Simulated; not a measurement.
# Ti3AlN: tests of the settings, part 2 of 2

This session on Ti3AlN sets out to see how the mixing step moves the results, then sweep the length of the Broyden history.

DFT PBE, scalar-relativistic, plane waves, PAW.

### Step 8. Summary: the mixing step

Each run starts from the atoms' densities, without the program's better default start.

| mixing step | converged | SCF cycles | energy above the lowest (meV/atom) | CPU time |
| --- | --- | --- | --- | --- |
| 0.02 | yes | 9 | 0.00 | 8.2 s |
| 0.05 | yes | 9 | 0.00 | 7 s |
| 0.2 | yes | 9 | 0.00 | 6.3 s |
| 0.4 | yes | 9 | 0.00 | 7.5 s |
| 1 | yes | 10 | 0.00 | 8.1 s |

The times were taken beside other jobs on the same host; read them as orders of magnitude.

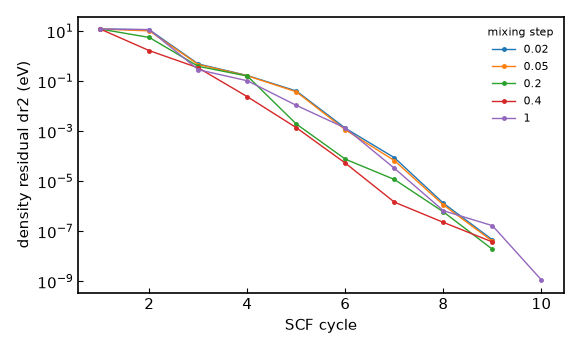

Density residual by cycle (the first 60 at most).

### Step 9. Length of the Broyden history set to 1

File input.yaml:

```yaml
crystal:
  lattice:
    - [4.1170085867, 0.0, 0.0]
    - [0.0, 4.1170085867, 0.0]
    - [0.0, 0.0, 4.1170085867]
  atoms:
    - { symbol: Ti, position: [0.5, 0.0, 0.5] }
    - { symbol: Ti, position: [0.5, 0.5, 0.0] }
    - { symbol: Ti, position: [0.0, 0.5, 0.5] }
    - { symbol: Al, position: [0.0, 0.0, 0.0] }
    - { symbol: "N", position: [0.5, 0.5, 0.5] }
basis:
  ecutwfc: 420
kpoints:
  mp_grid: { grid: [10, 10, 10] }
hamiltonian:
  xc: pbe
scf:
  occupations: { method: gaussian, width: 0.1 }
  mixing: { ndim: 1, algorithm: broyden }
  max_iter: 120
  lower_state_search: "off"
  initial_density: { chi_scale: 0, normalization: atom }
output:
  forces: true
  stress: true
  eigenvalues: true
```

The run is started by

```bash
$ dft run input.yaml --threads 1 --pin off --max-ram 2560MiB --backend cpu --events-out ev --progress --plain --runs-dir out
```

What it wrote, cut to the lines that bear on the results:

```text
Warning: RAYON_NUM_THREADS=1 ignored (pool sized by the plan → 1); use --threads N
[...]
Pseudopotentials: kind: paw
Pseudopotential: Ti, paw, valence charge 12, recommended cutoff 420 eV (normal), Ti.paw
Pseudopotential: Al, paw, valence charge 3, recommended cutoff 420 eV (normal), Al.paw
Pseudopotential: N, paw, valence charge 5, recommended cutoff 420 eV (normal), N.paw
Functional definition: PBE
[...]
Crystal: 5 atoms, lattice volume = 69.782 Å³
Basis set: ecut = 420 eV, 1357 PW (Γ), exchange–correlation on 60×60×60 points (8 copies of the dense FFT grid, shifted against one another)
Bands: 27, of which v1, the nominal top of the filled ones, is band 22 counted from 1 (21 counted from 0)
Symmetry: 48 space group operations
Space group: Pm-3m (ITA 221), of the structure as read, at distance tolerance 4.1e-5 Å
k-points: 56 of 1000
[...]
SCF converged after 13 iterations
Stability not checked: this state was not tested for a lower state beside it, because the mixer in use, unlike msr1, does not test its closes by its own steps (another_mixer; see scf.mixing.algorithm and scf.lower_state_search)
Free energy (F): -8425.256543 eV
[...]
E sigma→0 (E₀):  -8425.246436 eV
Entropy (-TS):   -0.020216 eV (-4.043 meV/atom)
Fermi energy:    13.218944 eV
[...]
--- Forces (eV/Å), atoms counted from 1 ---
  atom   1  Ti     0.00000000    -0.00000000     0.00000000
  atom   2  Ti     0.00000000    -0.00000000     0.00000000
  atom   3  Ti     0.00000000    -0.00000000     0.00000000
  atom   4  Al    -0.00000000    -0.00000000     0.00000000
  atom   5  N     -0.00000000     0.00000000     0.00000000
[...]
--- Stress (GPa, compression-positive) ---
        1.162353       0.000000       0.000000
       -0.000000       1.162353       0.000000
        0.000000      -0.000000       1.162353
  P = ⅓ Tr σ = 1.1624 GPa (11.624 kbar)
--- Band table (eV; the first three rows and the last of 56) ---
[... band rows left out ...]
[...]
```

Run time: 8.7 s. Hardware: 1 thread of Intel Xeon Platinum 8488C (Sapphire Rapids), shared host; peak memory 0.4 GiB.

Result: -1685.0493 eV/atom at zero smearing, pressure 1.16 GPa and no gap on the mesh.

### Step 10. Length of the Broyden history: 2

input.yaml: that of step 9 with these lines changed.

```diff
@@ -19,3 +19,3 @@
   occupations: { method: gaussian, width: 0.1 }
-  mixing: { ndim: 1, algorithm: broyden }
+  mixing: { ndim: 2, algorithm: broyden }
   max_iter: 120
```

The run is started by

```bash
$ dft run input.yaml --threads 1 --pin off --max-ram 2560MiB --backend cpu --events-out ev --progress --plain --runs-dir out
```

What it wrote, cut to the lines that bear on the results:

```text
Warning: RAYON_NUM_THREADS=1 ignored (pool sized by the plan → 1); use --threads N
[...]
[... 5 set-up lines as earlier in the session ...]
[...]
Crystal: 5 atoms, lattice volume = 69.782 Å³
Basis set: ecut = 420 eV, 1357 PW (Γ), exchange–correlation on 60×60×60 points (8 copies of the dense FFT grid, shifted against one another)
Bands: 27, of which v1, the nominal top of the filled ones, is band 22 counted from 1 (21 counted from 0)
[... 2 set-up lines as earlier in the session ...]
k-points: 56 of 1000
[...]
SCF converged after 11 iterations
Stability not checked: this state was not tested for a lower state beside it, because the mixer in use, unlike msr1, does not test its closes by its own steps (another_mixer; see scf.mixing.algorithm and scf.lower_state_search)
Free energy (F): -8425.256543 eV
[...]
E sigma→0 (E₀):  -8425.246436 eV
Entropy (-TS):   -0.020215 eV (-4.043 meV/atom)
Fermi energy:    13.218983 eV
[...]
--- Forces (eV/Å), atoms counted from 1 ---
  atom   1  Ti     0.00000000    -0.00000000     0.00000000
  atom   2  Ti     0.00000000     0.00000000     0.00000000
  atom   3  Ti     0.00000000     0.00000000    -0.00000000
  atom   4  Al    -0.00000000     0.00000000    -0.00000000
  atom   5  N      0.00000000     0.00000000     0.00000000
[...]
--- Stress (GPa, compression-positive) ---
        1.162547      -0.000000       0.000000
        0.000000       1.162547      -0.000000
        0.000000      -0.000000       1.162547
  P = ⅓ Tr σ = 1.1625 GPa (11.625 kbar)
--- Band table (eV; the first three rows and the last of 56) ---
[... band rows left out ...]
[...]
```

Wall time 8 s (1 thread of Intel Xeon Platinum 8488C (Sapphire Rapids), shared host); peak memory 0.4 GiB.

This run gives -1685.0493 eV/atom at zero smearing, pressure 1.16 GPa and no gap on the mesh.

### Step 11. Length of the Broyden history: 5

input.yaml: that of step 10 with these lines changed.

```diff
@@ -19,3 +19,3 @@
   occupations: { method: gaussian, width: 0.1 }
-  mixing: { ndim: 2, algorithm: broyden }
+  mixing: { ndim: 5, algorithm: broyden }
   max_iter: 120
```

The run is started by

```bash
$ dft run input.yaml --threads 1 --pin off --max-ram 2560MiB --backend cpu --events-out ev --progress --plain --runs-dir out
```

What it wrote, cut to the lines that bear on the results:

```text
Warning: RAYON_NUM_THREADS=1 ignored (pool sized by the plan → 1); use --threads N
[...]
[... 5 set-up lines as earlier in the session ...]
[...]
Crystal: 5 atoms, lattice volume = 69.782 Å³
Basis set: ecut = 420 eV, 1357 PW (Γ), exchange–correlation on 60×60×60 points (8 copies of the dense FFT grid, shifted against one another)
Bands: 27, of which v1, the nominal top of the filled ones, is band 22 counted from 1 (21 counted from 0)
[... 2 set-up lines as earlier in the session ...]
k-points: 56 of 1000
[...]
SCF converged after 10 iterations
Stability not checked: this state was not tested for a lower state beside it, because the mixer in use, unlike msr1, does not test its closes by its own steps (another_mixer; see scf.mixing.algorithm and scf.lower_state_search)
Free energy (F): -8425.256543 eV
[...]
E sigma→0 (E₀):  -8425.246435 eV
Entropy (-TS):   -0.020216 eV (-4.043 meV/atom)
Fermi energy:    13.218939 eV
[...]
--- Forces (eV/Å), atoms counted from 1 ---
  atom   1  Ti     0.00000000    -0.00000000     0.00000000
  atom   2  Ti     0.00000000    -0.00000000     0.00000000
  atom   3  Ti     0.00000000    -0.00000000    -0.00000000
  atom   4  Al     0.00000000     0.00000000     0.00000000
  atom   5  N      0.00000000    -0.00000000     0.00000000
[...]
--- Stress (GPa, compression-positive) ---
        1.162556       0.000000       0.000000
       -0.000000       1.162556       0.000000
        0.000000       0.000000       1.162556
  P = ⅓ Tr σ = 1.1626 GPa (11.626 kbar)
--- Band table (eV; the first three rows and the last of 56) ---
[... band rows left out ...]
[...]
```

Run time: 10 s. Hardware: 1 thread of Intel Xeon Platinum 8488C (Sapphire Rapids), shared host; peak memory 0.39 GiB.

Result: -1685.0493 eV/atom at zero smearing, pressure 1.16 GPa and no gap on the mesh.

### Step 12. Length of the Broyden history: 8

input.yaml: that of step 11 with these lines changed.

```diff
@@ -19,3 +19,3 @@
   occupations: { method: gaussian, width: 0.1 }
-  mixing: { ndim: 5, algorithm: broyden }
+  mixing: { ndim: 8, algorithm: broyden }
   max_iter: 120
```

The run is started by

```bash
$ dft run input.yaml --threads 1 --pin off --max-ram 2560MiB --backend cpu --events-out ev --progress --plain --runs-dir out
```

What it wrote, cut to the lines that bear on the results:

```text
Warning: RAYON_NUM_THREADS=1 ignored (pool sized by the plan → 1); use --threads N
[...]
[... 5 set-up lines as earlier in the session ...]
[...]
Crystal: 5 atoms, lattice volume = 69.782 Å³
Basis set: ecut = 420 eV, 1357 PW (Γ), exchange–correlation on 60×60×60 points (8 copies of the dense FFT grid, shifted against one another)
Bands: 27, of which v1, the nominal top of the filled ones, is band 22 counted from 1 (21 counted from 0)
[... 2 set-up lines as earlier in the session ...]
k-points: 56 of 1000
[...]
SCF converged after 10 iterations
Stability not checked: this state was not tested for a lower state beside it, because the mixer in use, unlike msr1, does not test its closes by its own steps (another_mixer; see scf.mixing.algorithm and scf.lower_state_search)
Free energy (F): -8425.256543 eV
[...]
E sigma→0 (E₀):  -8425.246436 eV
Entropy (-TS):   -0.020215 eV (-4.043 meV/atom)
Fermi energy:    13.218932 eV
[...]
--- Forces (eV/Å), atoms counted from 1 ---
  atom   1  Ti    -0.00000000    -0.00000000    -0.00000000
  atom   2  Ti    -0.00000000     0.00000000     0.00000000
  atom   3  Ti     0.00000000     0.00000000     0.00000000
  atom   4  Al    -0.00000000     0.00000000     0.00000000
  atom   5  N      0.00000000     0.00000000     0.00000000
[...]
--- Stress (GPa, compression-positive) ---
        1.162143      -0.000000       0.000000
       -0.000000       1.162143      -0.000000
        0.000000       0.000000       1.162143
  P = ⅓ Tr σ = 1.1621 GPa (11.621 kbar)
--- Band table (eV; the first three rows and the last of 56) ---
[... band rows left out ...]
[...]
```

Run time: 6.3 s. Hardware: 1 thread of Intel Xeon Platinum 8488C (Sapphire Rapids), shared host; peak memory 0.41 GiB.

Read-out: -1685.0493 eV/atom at zero smearing, pressure 1.16 GPa and no gap on the mesh.

### Step 13. Summary: the length of the Broyden history

All start from plain superposed atomic densities. The mixer is switched to Broyden's for this series.

| length of the Broyden history | converged | SCF cycles | energy above the lowest (meV/atom) | CPU time |
| --- | --- | --- | --- | --- |
| 1 | yes | 13 | 0.00 | 8.7 s |
| 2 | yes | 11 | 0.00 | 8 s |
| 5 | yes | 10 | 0.00 | 10 s |
| 8 | yes | 10 | 0.00 | 6.3 s |

The times were taken beside other jobs on the same host; read them as orders of magnitude.

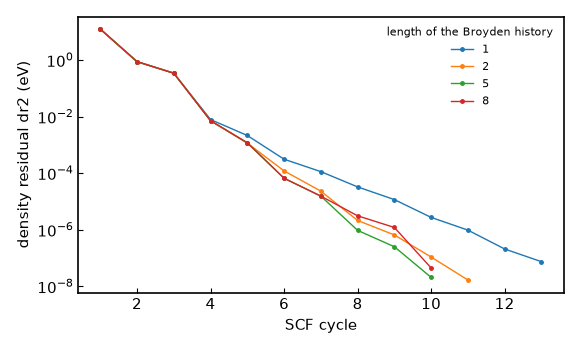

Density residual by cycle (the first 60 at most).

### Step 14. What came out

The summary covers parts 1 to 2.

| quantity | value |
| --- | --- |
| fewest cycles, mixing step | 9 with 0.02, 0.05, 0.2 and 0.4 |
| fewest cycles, length of the Broyden history | 10 with 5 and 8 |

In words: For the mixing step, the fewest cycles, 9, come with 0.02, 0.05, 0.2 and 0.4; the most, 10, with 1. A difference of one cycle can be an accident of the threshold. The converged energies agree, as they must where the state is the same. The default mixer learns its step from the history of residuals, so the typed step mostly sets the first cycles. For the length of the Broyden history, the fewest cycles, 10, come with 5 and 8; the most, 13, with 1.
